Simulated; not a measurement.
## Geometry relaxation, with input and output: GeSb4Te4 (part 1 of 3)

The run: geometry relaxation of GeSb4Te4 (P-3m1, 9 atoms in the cell). Method and program: DFT PBE, scalar-relativistic, plane waves, PAW, no spin polarisation.

The structure derives from a Materials Project entry. Figures and captions count atoms from 1; the log counts them from 0 in places.

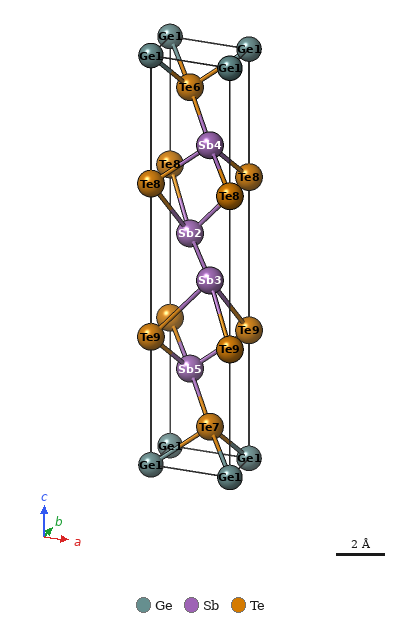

**Figure 1.** The structure as given in the input (ball-and-stick view of the cell of the calculation, seen slightly off an axis; atoms are numbered from 1 in the order of the input). An atom can appear more than once, as a periodic image. Near neighbours in the periodic cell (some may lie outside the picture): Ge has 6 Te at 3.03 Å; Sb has 3 Sb at 2.94 Å and 3 Te at 3.52 Å; Sb has 6 Te at 3.03 to 3.21 Å; Te has 3 Ge at 3.03 Å and 3 Sb at 3.21 Å; Te has 6 Sb at 3.03 to 3.52 Å.

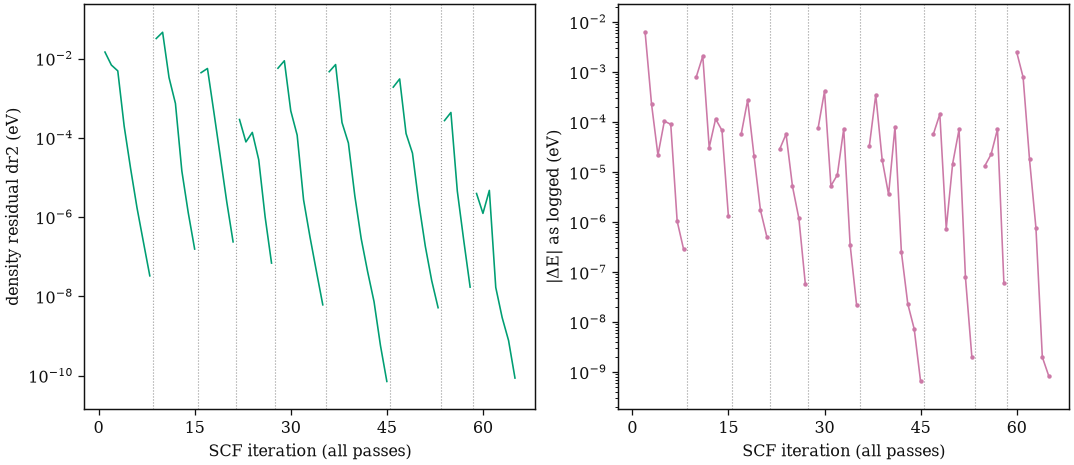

**Figure 2.** Convergence of the self-consistent field: density residual dr2 and size of the energy change against the SCF iteration. The dotted lines part the SCF passes of the relaxation: geometry steps, rejected trials and re-solves on a re-selected basis. The 9 passes take 5 to 10 iterations each, 65 in all.

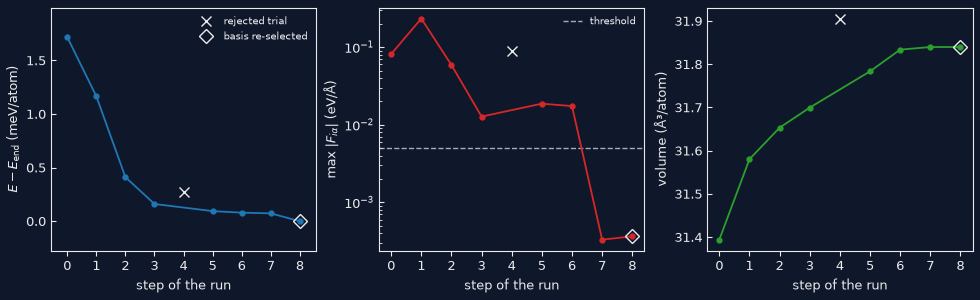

**Figure 3.** Progress of the relaxation, step by step (the first geometry is step 0 here and step 1 in the log).

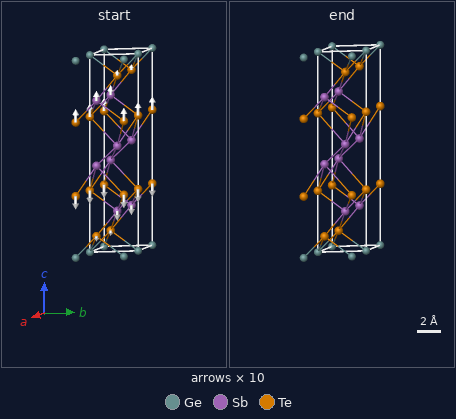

**Figure 4.** Before (left) and after (right) the relaxation, at one scale (ball-and-stick view of the cell of the calculation, repeated 2 × 1 × 1, seen at an oblique angle). The white arrows give the displacements (without the part carried along by the change of the cell), magnified 10 times. Over 7 geometry steps the energy falls by 1.6 meV per atom. Largest force component: 0.081 eV/Å at the start, 0.00036 eV/Å at the end. Pressure: 0.14 GPa at the start and 0.00 GPa at the end. The line search rejected the trial step at point 4 (counted from 0) and went back. The largest moves relative to the cell, 0.12 Å, are those of Te8 and Te9. Largest moves by element: Te 0.12 Å, Sb 0.09 Å. Ge stays in place. The volume changes by +1.4 %, with a = b 4.334 → 4.330 Å (−0.1 %), c 17.367 → 17.649 Å (+1.6 %). Among the contacts that change: Sb2–Te8 3.522 → 3.639 Å, Ge1–Te6 3.028 → 3.015 Å, Sb4–Te6 3.213 → 3.206 Å. Among the angles that change: Sb3–Te9–Sb3 76.0° → 73.0°, Te9–Sb3–Te9 76.0° → 73.0°. The space group stays P-3m1 (No. 164). A last SCF at the same geometry on a re-selected plane-wave basis shifts the energy by −0.1 meV per atom. (Atoms are counted from 1 in the order of the input.)

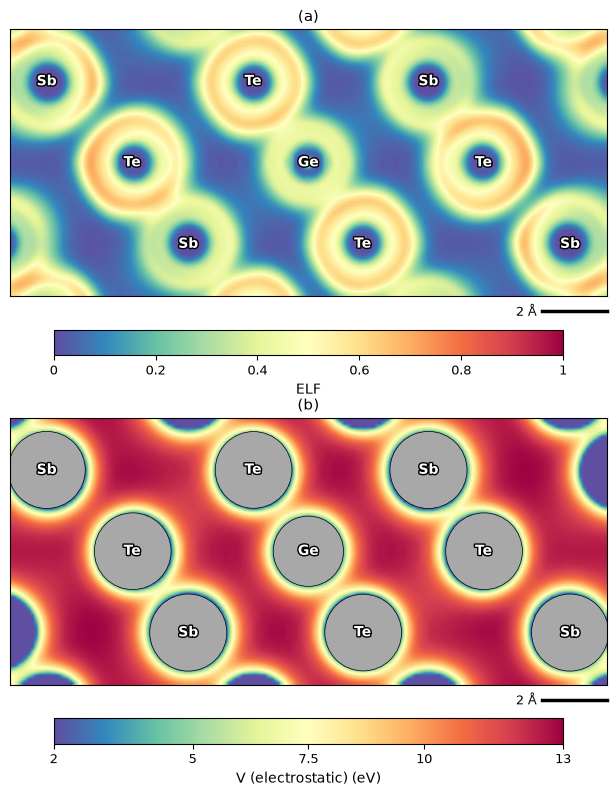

**Figure 5.** (a) ELF; (b) electrostatic potential (local pseudopotential plus Hartree) felt by an electron on the (110) plane of the conventional cell. Grey discs, where drawn, cover atomic cores. The section cuts through Ge, Sb and Te sites. Ge–Te (3.01 Å): the ELF is about 0.55 at the midpoint. Sb–Te (3.03 Å): the ELF is about 0.60 at the midpoint. Outside the cores the potential energy rises away from the atoms and is highest about 2.8 Å from the nearest atoms; outside the discs it spans about 11 eV, and its zero is arbitrary. The plotted fields are those of the smooth pseudo-waves, so they aren't physical inside the PAW spheres.

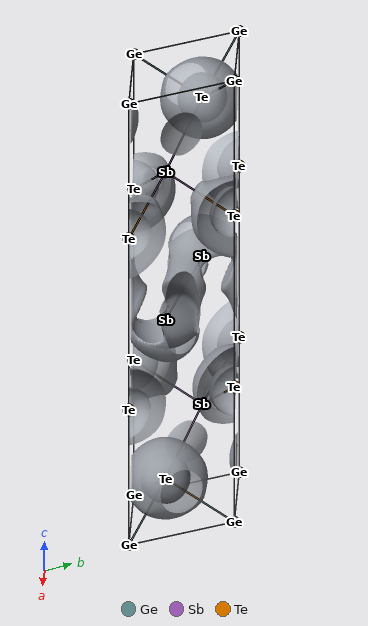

**Figure 6.** Isosurface of the electron localisation function at 0.5 (grey), seen at an oblique angle. Only the valence region is drawn (cores and ρ < 0.01 e/Å³ removed). Sticks mark near contacts. The outline is the cell set on symmetry axes. Values along some short contacts: Sb–Sb (2.94 Å): the ELF peaks at about 0.70 between the atoms. Ge–Te (3.01 Å): the ELF is about 0.55 at the midpoint.

These pictures come from the run below.

## Input
```yaml
crystal:
  lattice:
    - [4.3342494749, 0.0, 0.0]
    - [-2.1671247374, 3.7535701516, 0.0]
    - [0.0, 0.0, 17.367316]
  atoms:
    - { symbol: Ge, position: [0.0, 0.0, 0.0] }
    - { symbol: Sb, position: [0.33333333, 0.66666667, 0.54452] }
    - { symbol: Sb, position: [0.66666667, 0.33333333, 0.45548] }
    - { symbol: Sb, position: [0.66666667, 0.33333333, 0.78579] }
    - { symbol: Sb, position: [0.33333333, 0.66666667, 0.21421] }
    - { symbol: Te, position: [0.33333333, 0.66666667, 0.9018] }
    - { symbol: Te, position: [0.66666667, 0.33333333, 0.0982] }
    - { symbol: Te, position: [0.0, 0.0, 0.687221] }
    - { symbol: Te, position: [0.0, 0.0, 0.312779] }
basis:
  ecutwfc: 420
kpoints:
  mp_grid: { grid: [12, 12, 2] }
hamiltonian:
  xc: pbe
scf:
  occupations: { method: gaussian, width: 0.01 }
output:
  forces: true
  stress: true
  eigenvalues: true
  write_density: true
  write_potential: true
  elf: true
  volumetric_format: npy
relax:
  adjacent_minimum: "off"
  f_tol: 0.005
  max_steps: 80
  cell: { stress_tol: 0.05 }
```

Launch command:
```bash
dft run input.yaml --threads 2 --pin off --max-ram 5120MiB --backend cpu --events-out ev --progress --plain --runs-dir out
```

## Output
```
Engine: dft, aarch64-unknown-linux-gnu
Pseudopotentials: kind: paw
Pseudopotential: Ge, paw, valence charge 14, recommended cutoff 420 eV (normal), Ge.paw
Pseudopotential: Sb, paw, valence charge 15, recommended cutoff 420 eV (normal), Sb.paw
Pseudopotential: Te, paw, valence charge 16, recommended cutoff 420 eV (normal), Te.paw
Functional definition: PBE
  parameter kappa = 0.804
  parameter beta = 0.06672455060314922
  exchange = pbe_x(kappa = kappa, mu = beta*pi^2/3)
  correlation = pbe_c(beta = beta)
Crystal: 9 atoms, lattice volume = 282.547 Å³
Basis set: ecut = 420 eV, 5537 PW (Γ), exchange–correlation on 60×60×240 points (8 copies of the dense FFT grid, shifted against one another)
Bands: 83, of which v1, the nominal top of the filled ones, is band 69 counted from 1 (68 counted from 0)
Symmetry: 12 space group operations
Space group: P-3m1 (ITA 164), of the structure as read, at distance tolerance 6.6e-5 Å
k-points: 38 of 288
Non-local potential: Ge, projectors of the file, l = 0: 2, l = 1: 2, l = 2: 3, l = 3: 1
Non-local potential: Sb, projectors of the file, l = 0: 2, l = 1: 2, l = 2: 2, l = 3: 2
Non-local potential: Te, projectors of the file, l = 0: 2, l = 1: 2, l = 2: 2, l = 3: 2
PAW form: soft (Blöchl's): semilocal exchange-correlation on the pseudo side does not see the compensation charge
PAW one-centre angular grid: Ge, 590 points (default); XC on 64 Gauss nodes
PAW one-centre angular grid: Sb, 590 points (default); XC on 64 Gauss nodes
PAW one-centre angular grid: Te, 590 points (default); XC on 64 Gauss nodes
Initial density: superposition of atomic densities (neutral atoms: chi_scale 0, normalization atom), corrected by the library's trained network
Initial wavefunctions: pseudopotential atomic-orbital guess
Functional: x = pbe(κ = 0.804, μ = 0.2195149727645171), c = pbe(β = 0.06672455060314922)
SCF iter   1: F=—  HF=-58153.516350 eV  |F-HF|=—  |Δ(HF+E_count)|=         —  Δρ=1.33e-3  dr2=1.46e-2  ethr=1.77e-3  ⟨swp⟩=6.5  Hψ=12091  notcnv=0  defer=13
preconditioner: auto → Resta (q_TF=auto, 2.421 Å⁻¹)  ε∞=4.6  [insulator: Δε(μ)=0.089 eV  Ē_g=8.067 eV  σ=0.010 eV  W_gap=1.00  n_scr=66 (ndim 8)  ℏωp=15.3 eV  f_vac=0.011  D(μ)=0.00/eV (n_scr^D=0)  ε∞_Penn≈4.6]
SCF iter   2: F=—  HF=-58153.510133 eV  |F-HF|=—  |Δ(HF+E_count)|=   6.22e-3  Δρ=7.17e-4  dr2=6.86e-3  ethr=1.06e-5  ⟨swp⟩=3.0  Hψ=5974  notcnv=0  defer=294
SCF iter   3: F=—  HF=-58153.510362 eV  |F-HF|=—  |Δ(HF+E_count)|=   2.29e-4  Δρ=5.04e-4  dr2=4.89e-3  ethr=4.97e-6  ⟨swp⟩=2.1  Hψ=3416  notcnv=0  defer=294
SCF iter   4: F=—  HF=-58153.510340 eV  |F-HF|=—  |Δ(HF+E_count)|=   2.17e-5  Δρ=2.44e-4  dr2=1.96e-4  ethr=3.54e-6  ⟨swp⟩=2.0  Hψ=3165  notcnv=0  defer=294
SCF iter   5: F=—  HF=-58153.510444 eV  |F-HF|=—  |Δ(HF+E_count)|=   1.04e-4  Δρ=7.00e-5  dr2=1.69e-5  ethr=1.42e-7  ⟨swp⟩=2.0  Hψ=3588  notcnv=0  defer=294
SCF iter   6: F=—  HF=-58153.510534 eV  |F-HF|=—  |Δ(HF+E_count)|=   8.97e-5  Δρ=1.94e-5  dr2=1.72e-6  ethr=1.23e-8  ⟨swp⟩=2.0  Hψ=4030  notcnv=0  defer=294
SCF iter   7: F=—  HF=-58153.510535 eV  |F-HF|=—  |Δ(HF+E_count)|=   1.04e-6  Δρ=8.50e-6  dr2=2.36e-7  ethr=1.25e-9  ⟨swp⟩=2.0  Hψ=3962  notcnv=0  defer=294
SCF iter   8: F=-58153.510535 eV  HF=-58153.510535 eV  |F-HF|=1.22e-8  |Δ(HF+E_count)|=   2.87e-7  Δρ=2.96e-6  dr2=3.29e-8  ethr=7.25e-11  ⟨swp⟩=16.0  Hψ=24562  notcnv=0
SCF 1 converged in 8 iterations: F = -58153.510535 eV  dr2 = 3.29e-8
  greatest PAW one-centre occupation: 0.998 electrons in one spin orbital (limit 2), on the Ge atom at site 0 (counted from 0), in its partial waves of l = 2
relax step   1: F+E_penalty+E_count = -58153.51053530 eV  Δ(F+E_penalty+E_count) = +0.000e0 eV  max|allowed force component| = 8.144e-2 eV/Å  Δτ_max = 0.0000 Å  P = +0.140 GPa  Ω = 282.547 Å³  (8 SCF iters, dr2 threshold 1.00e-7 eV, accepted)
Crystal: 9 atoms, lattice volume = 284.223 Å³
Basis set: ecut = 420 eV, 5561 PW (Γ), exchange–correlation on 60×60×240 points (8 copies of the dense FFT grid, shifted against one another)
Initial density: handed on by an earlier stage of this run
Initial wavefunctions: those handed on with the density
iter 1 solved again at ethr=2.44e-5 eV; its pass at ethr=3.10e-3 eV (dr2=3.36e-2 eV) is discarded
SCF iter   1: F=—  HF=-58153.516564 eV  |F-HF|=—  |Δ(HF+E_count)|=         —  Δρ=1.70e-3  dr2=3.20e-2  ethr=2.44e-5  ⟨swp⟩=3.4  Hψ=13317  notcnv=0
preconditioner: auto → Resta (q_TF=auto, 2.419 Å⁻¹)  ε∞=4.6  [insulator: Δε(μ)=0.081 eV  Ē_g=8.054 eV  σ=0.010 eV  W_gap=1.00  n_scr=66 (ndim 8)  ℏωp=15.3 eV  f_vac=0.013  D(μ)=0.00/eV (n_scr^D=0)  ε∞_Penn≈4.6]
SCF iter   2: F=—  HF=-58153.517375 eV  |F-HF|=—  |Δ(HF+E_count)|=   8.11e-4  Δρ=1.36e-3  dr2=4.61e-2  ethr=2.32e-5  ⟨swp⟩=4.2  Hψ=4622  notcnv=0  defer=7
SCF iter   3: F=—  HF=-58153.515291 eV  |F-HF|=—  |Δ(HF+E_count)|=   2.08e-3  Δρ=8.75e-4  dr2=3.32e-3  ethr=2.32e-5  ⟨swp⟩=3.4  Hψ=3951  notcnv=0  defer=17
SCF iter   4: F=—  HF=-58153.515321 eV  |F-HF|=—  |Δ(HF+E_count)|=   3.08e-5  Δρ=5.46e-4  dr2=7.38e-4  ethr=2.40e-6  ⟨swp⟩=1.1  Hψ=3128  notcnv=0  defer=26
SCF iter   5: F=—  HF=-58153.515437 eV  |F-HF|=—  |Δ(HF+E_count)|=   1.15e-4  Δρ=6.61e-5  dr2=1.46e-5  ethr=5.34e-7  ⟨swp⟩=2.0  Hψ=3851  notcnv=0  defer=26
SCF iter   6: F=—  HF=-58153.515504 eV  |F-HF|=—  |Δ(HF+E_count)|=   6.77e-5  Δρ=2.02e-5  dr2=1.29e-6  ethr=1.06e-8  ⟨swp⟩=2.0  Hψ=4044  notcnv=0  defer=29
SCF iter   7: F=-58153.515506 eV  HF=-58153.515506 eV  |F-HF|=1.50e-7  |Δ(HF+E_count)|=   1.30e-6  Δρ=6.62e-6  dr2=1.56e-7  ethr=3.00e-10  ⟨swp⟩=12.9  Hψ=24093  notcnv=0
SCF 2 converged in 7 iterations: F = -58153.515506 eV  dr2 = 1.56e-7
relax step   2: F+E_penalty+E_count = -58153.51550569 eV  Δ(F+E_penalty+E_count) = -4.970e-3 eV  max|allowed force component| = 2.338e-1 eV/Å  Δτ_max = 0.0815 Å  P = -0.001 GPa  Ω = 284.223 Å³  energy of the carried Pulay correction = -2.876e-4 eV  (7 SCF iters, dr2 threshold 4.15e-7 eV, accepted)
Crystal: 9 atoms, lattice volume = 284.879 Å³
Basis set: ecut = 420 eV, 5597 PW (Γ), exchange–correlation on 60×60×240 points (8 copies of the dense FFT grid, shifted against one another)
iter 1 solved again at ethr=3.19e-6 eV; its pass at ethr=3.10e-3 eV (dr2=4.40e-3 eV) is discarded
SCF iter   1: F=—  HF=-58153.522610 eV  |F-HF|=—  |Δ(HF+E_count)|=         —  Δρ=4.73e-4  dr2=4.40e-3  ethr=3.19e-6  ⟨swp⟩=4.3  Hψ=13526  notcnv=0
preconditioner: auto → Resta (q_TF=auto, 2.418 Å⁻¹)  ε∞=4.6  [insulator: Δε(μ)=0.088 eV  Ē_g=8.049 eV  σ=0.010 eV  W_gap=1.00  n_scr=66 (ndim 8)  ℏωp=15.2 eV  f_vac=0.012  D(μ)=0.00/eV (n_scr^D=0)  ε∞_Penn≈4.6]
SCF iter   2: F=—  HF=-58153.522553 eV  |F-HF|=—  |Δ(HF+E_count)|=   5.73e-5  Δρ=4.21e-4  dr2=5.62e-3  ethr=3.19e-6  ⟨swp⟩=3.9  Hψ=4169  notcnv=0
SCF iter   3: F=—  HF=-58153.522280 eV  |F-HF|=—  |Δ(HF+E_count)|=   2.73e-4  Δρ=2.38e-4  dr2=4.46e-4  ethr=3.19e-6  ⟨swp⟩=3.1  Hψ=3508  notcnv=0
SCF iter   4: F=—  HF=-58153.522301 eV  |F-HF|=—  |Δ(HF+E_count)|=   2.08e-5  Δρ=9.87e-5  dr2=3.38e-5  ethr=3.23e-7  ⟨swp⟩=1.9  Hψ=3499  notcnv=0  defer=1
SCF iter   5: F=—  HF=-58153.522299 eV  |F-HF|=—  |Δ(HF+E_count)|=   1.73e-6  Δρ=2.23e-5  dr2=2.49e-6  ethr=2.45e-8  ⟨swp⟩=2.0  Hψ=4249  notcnv=0  defer=1
SCF iter   6: F=-58153.522300 eV  HF=-58153.522300 eV  |F-HF|=1.92e-7  |Δ(HF+E_count)|=   5.06e-7  Δρ=9.05e-6  dr2=2.37e-7  ethr=6.52e-10  ⟨swp⟩=12.6  Hψ=24205  notcnv=0
SCF 3 converged in 6 iterations: F = -58153.522300 eV  dr2 = 2.37e-7
relax step   3: F+E_penalty+E_count = -58153.52229991 eV  Δ(F+E_penalty+E_count) = -6.794e-3 eV  max|allowed force component| = 5.902e-2 eV/Å  Δτ_max = 0.0167 Å  P = -0.021 GPa  Ω = 284.879 Å³  energy of the carried Pulay correction = -3.998e-4 eV  (6 SCF iters, dr2 threshold 9.00e-7 eV, accepted)
```

Time and hardware: a run of the PBE cell relaxation behind this (9 atoms in its input) took 2.3 min (wall time) on 2 threads of Intel Xeon 6975P-C (Granite Rapids), with a peak memory of 1.1 GiB. The host was shared, and the program was a development build.
